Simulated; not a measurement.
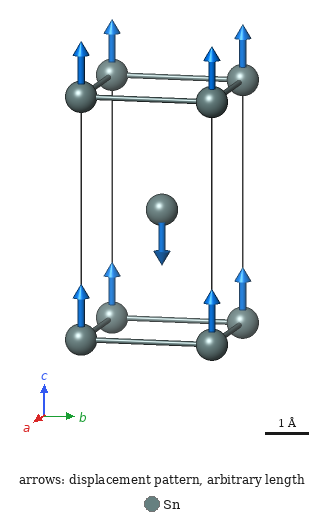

Normal modes of crystalline Sn, at the zone centre of a doubled cell. The levels lie at 63i (×2), 36 cm⁻¹. One mode is drawn. The blue arrows give the relative displacements of the atoms. The picture is a ball-and-stick view of the conventional cell, seen slightly off an axis. Lengths and directions refer to the drawn axes.

Computed with an electronic-structure code, DFT r2SCAN, scalar-relativistic, plane waves, PAW. (plane-wave cutoff 500 eV; k-point mesh 16 × 16 × 8; occupations gaussian; smearing width 0.15 eV; no spin polarisation)

**Which of these frequencies is the drawn mode's?**

The level at 36 cm⁻¹. This is a non-degenerate mode, the highest level (1 lower level is imaginary, so the structure is unstable) (the three translations aside). All motion is along c; atoms of one kind move against one another, with no net shift of their sublattice. It changes sign from one half of the doubled cell to the other: it belongs to the zone boundary, q = (1/2, 1/2, 1/2) in the reciprocal vectors of the undoubled cell.

Time and hardware: the r2SCAN phonon run behind this took 91 s of wall time on 2 threads of Arm Neoverse V1, with a peak memory of 1.2 GiB. Command: `dft run input.yaml --threads 2 --pin off --max-ram 5120MiB --backend cpu --events-out ev --progress --plain --runs-dir out`. The host was shared with other jobs. The program was a development build.
